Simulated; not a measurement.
Consider BaO.

```xyz
32
Lattice="5.4899 -5.4899 -5.4899 -5.4899 -5.4899 5.4899 -5.4899 5.4899 -5.4899" Properties=species:S:1:pos:R:3 pbc="T T T"
Ba   -2.7450    0.0000   -2.7450
Ba   -2.7450   -2.7450    0.0000
Ba   -2.7450   -5.4899    2.7450
Ba   -5.4899    2.7450   -2.7450
Ba   -2.7450    2.7450   -5.4899
Ba   -5.4899    0.0000    0.0000
Ba   -5.4899   -2.7450    2.7450
Ba    2.7450   -5.4899   -2.7450
Ba    0.0000    0.0000    0.0000
Ba   -2.7450   -2.7450   -5.4899
Ba   -2.7450   -5.4899   -2.7450
Ba    0.0000   -2.7450   -2.7450
Ba    2.7450   -2.7450   -5.4899
Ba    0.0000   -5.4899    0.0000
Ba   -5.4899   -2.7450   -2.7450
Ba    0.0000    0.0000   -5.4899
O    -5.4899    0.0000   -2.7450
O    -5.4899   -2.7450    0.0000
O     0.0000    0.0000   -2.7450
O    -2.7450   -2.7450    2.7450
O     0.0000   -2.7450    0.0000
O    -8.2349    0.0000    0.0000
O    -2.7450    2.7450   -2.7450
O     0.0000   -5.4899   -2.7450
O    -2.7450    0.0000    0.0000
O     0.0000   -8.2349    0.0000
O     0.0000    0.0000   -8.2349
O    -2.7450   -2.7450   -2.7450
O     0.0000   -2.7450   -5.4899
O    -2.7450   -5.4899    0.0000
O     2.7450   -2.7450   -2.7450
O    -2.7450    0.0000   -5.4899
```

Space group Fm-3m; a structure from a database of computed crystals, not necessarily the ambient phase.

Computed with DFT PBEsol, scalar-relativistic, plane waves, PAW.

Predict the valence pseudo-density and electron localisation function between the atoms.

Answer. Ba–O (2.74 Å): ρ is about 0.24 e/Å³ halfway; the ELF is about 0.15 at the midpoint (a largely ionic contact).

Does the calculation make it a metal, or give it a gap?

Answer. It is gapped, with a Kohn–Sham gap of 2.2 eV on the k-point mesh (the band edges may lie off the mesh, which would make the gap smaller).

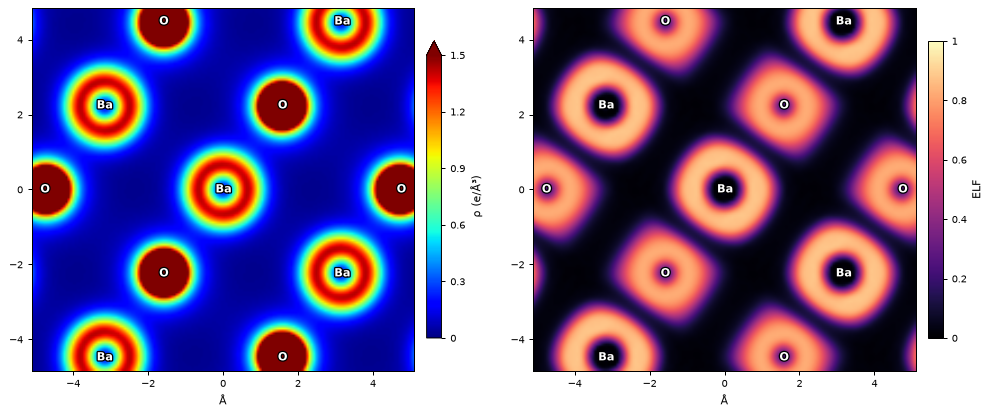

Computed valence pseudo-density and electron localisation function on the (100) plane of the calculation cell, in this order. 

Cost: the PBEsol single point behind this (32 atoms in its input) took 4 s on 8 threads of Intel Xeon Platinum 8488C (Sapphire Rapids), with a peak memory of 1.5 GiB. Launch command: `dft run input.yaml --threads 8 --pin off --max-ram 14336MiB --backend cpu --events-out ev --progress --plain --runs-dir out`. The host was shared, so the time is rough. The program was a development build.
